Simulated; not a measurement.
Input

```
crystal:
  lattice:
    - [5.63060972, 0.0, 0.0]
    - [0.0, 5.63060972, 0.0]
    - [0.0, 0.0, 5.63060972]
  atoms:
    - { symbol: Ru, position: [0.0, 0.5, 0.5] }
    - { symbol: Ru, position: [0.5, 0.5, 0.0] }
    - { symbol: Ru, position: [0.5, 0.0, 0.5] }
    - { symbol: Ru, position: [0.0, 0.0, 0.0] }
    - { symbol: S, position: [0.38820417, 0.11179583, 0.88820417] }
    - { symbol: S, position: [0.11179583, 0.88820417, 0.38820417] }
    - { symbol: S, position: [0.88820417, 0.38820417, 0.11179583] }
    - { symbol: S, position: [0.61179583, 0.61179583, 0.61179583] }
    - { symbol: S, position: [0.38820417, 0.38820417, 0.38820417] }
    - { symbol: S, position: [0.11179583, 0.61179583, 0.88820417] }
    - { symbol: S, position: [0.88820417, 0.11179583, 0.61179583] }
    - { symbol: S, position: [0.61179583, 0.88820417, 0.11179583] }
basis:
  ecutwfc: 500
kpoints:
  mp_grid: { grid: [6, 6, 6] }
hamiltonian:
  xc: r2scan
scf:
  occupations: { method: gaussian, width: 0.02 }
output:
  forces: true
  stress: true
  eigenvalues: true
  write_density: true
  write_potential: true
  elf: true
  volumetric_format: npy
relax:
  adjacent_minimum: "off"
  f_tol: 0.01
  max_steps: 80
  cell: { stress_tol: 0.05 }
```

Launched as:

```sh
dft run input.yaml --threads 1 --pin off --max-ram 2560MiB --backend cpu --events-out ev --progress --plain --runs-dir out
```

Below, planes, directions and counts refer to the conventional cell (a = 5.63 Å, b = 5.63 Å, c = 5.63 Å, α = 90.00°, β = 90.00°, γ = 90.00°).

The fields are those of the relaxed geometry.

Space group Pa-3; a cell that goes back to a database of computed crystals (as listed there, or changed since), not necessarily the ambient phase; started from the database_205 prototype, which need not be the ambient phase; computed without spin polarisation.

Theory: DFT r2SCAN, scalar-relativistic, plane waves, PAW.

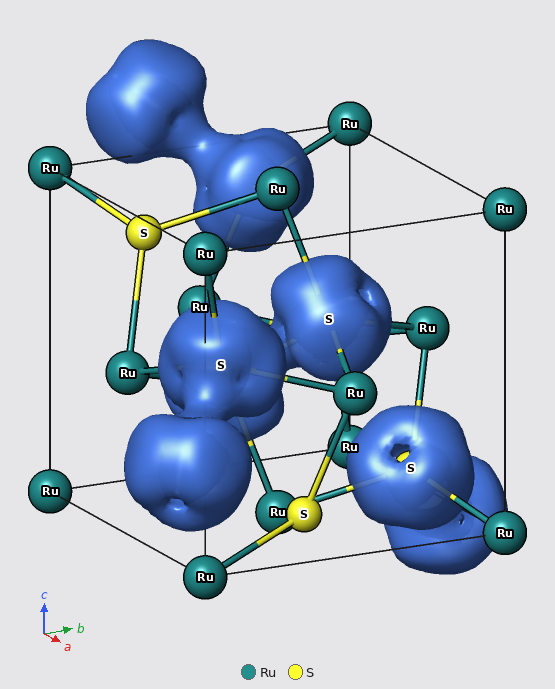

RuS₂. Isosurface of the ELF at 0.7 (blue), seen at an oblique angle. Only the valence region is drawn (cores and ρ < 0.01 e/Å³ removed). Sticks mark near contacts.

In a PAW calculation such maps are meaningful between the atoms, not at the nuclei.

**Identify the bonds, lone pairs and shells in this picture.**

At this value the surface marks out four regions between bonded S–S atoms (shared pairs), counted in one cell of 12 atoms. Any copies at cell faces, edges or corners count once. Profiles from the grid: S–S (2.19 Å): the ELF peaks at about 0.85 between the atoms: a covalent bond. Ru–S (2.36 Å): the ELF peaks at about 0.90 in the valence shell of S, 0.8 Å from its nucleus, and is about 0.40 at the midpoint.

The r2SCAN cell relaxation behind this (12 atoms in its input) took 2.5 min (wall time) on one thread of Arm Neoverse V2, with a peak memory of 0.93 GiB. The host was shared with other jobs. The program was a development build.
